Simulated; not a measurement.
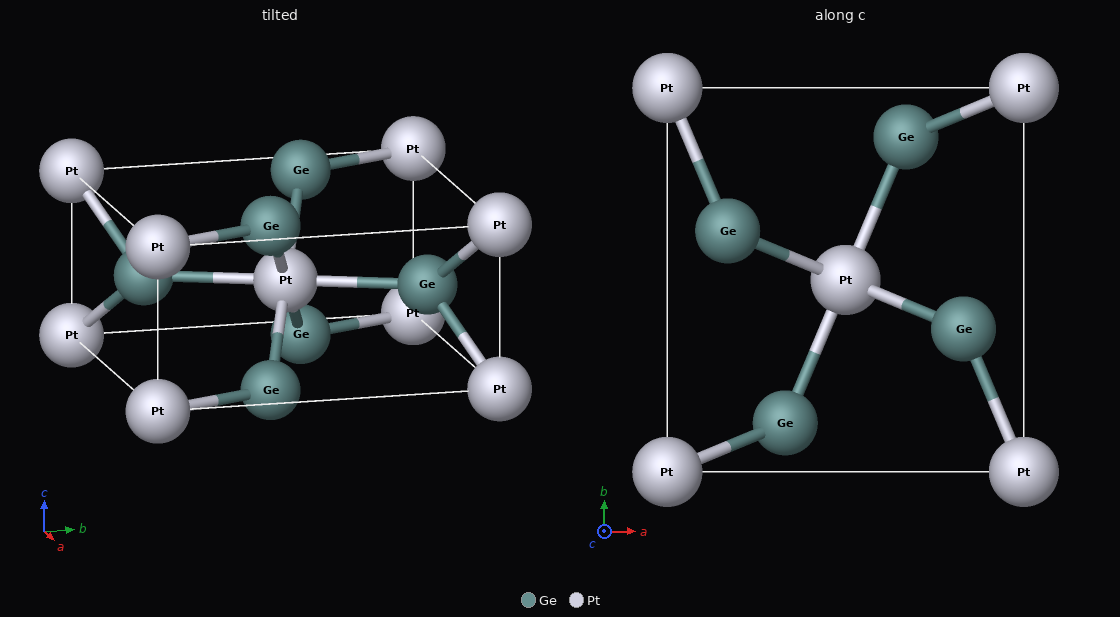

Structure drawing (ball-and-stick), viewed slightly off an axis and along the c axis. Lines trace the edges of the conventional unit cell. Cell: a = 5.82 Å, b = 6.27 Å, c = 3.00 Å, α = 90.00°, β = 90.00°, γ = 90.00°.

The structure comes from a structure as deposited in the Crystallography Open Database. Earlier steps of the study may have refined or changed the cell and positions. The program was used for an electronic-structure calculation on it.

Summary of the structure:

The stoichiometry is Ge$_{2}$Pt. The structure has Pnnm (No. 58) symmetry and a primitive orthorhombic lattice. Cell content 4 Ge, 2 Pt; Z = 2. Ge is surrounded by three Pt and one Ge (about 2.6 Å to Pt, 2.5 Å to Ge). The Pt atoms are each bonded to six Ge in a distorted octahedral arrangement at about 2.5 Å. The bonds build a three-dimensional framework.

Setup: DFT PBEsol, scalar-relativistic, plane waves, PAW; wavefunction cutoff 420 eV, k-point mesh 6×6×12, Gaussian smearing of 0.1 eV, no spin polarisation.

What does the calculation say: metal or gapped?

No gap: in this calculation bands cross the Fermi level.

How are the electrons shared out in a Bader analysis?

Ge +0.39 e; Pt -0.78 e.

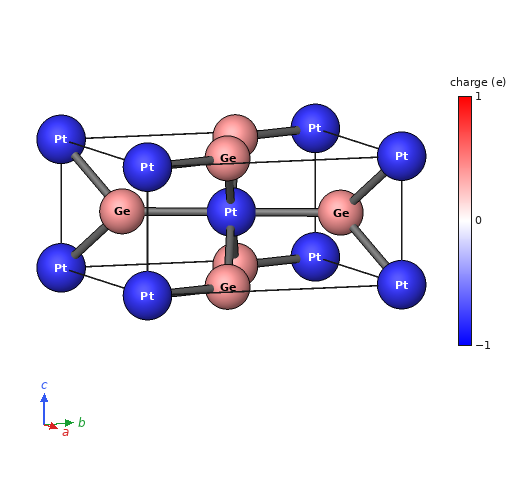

The atoms coloured by those charges. The run's cell of 6 atoms is drawn.

Is this an equilibrium geometry for the method given?

No. The largest force is 0.09 eV/Å, on Ge. The pressure is -5.3 GPa, so the cell would contract.

Run time: the PBEsol single point behind this (6 atoms in its input) took 94 s of wall time on one thread of AMD EPYC 9R45 (Zen 5), with a peak memory of 1.2 GiB. Launch command: `dft run input.yaml --threads 1 --pin off --max-ram 2560MiB --backend cpu --events-out ev --progress --plain --runs-dir out`. The host was shared with other jobs. The program was a development build.
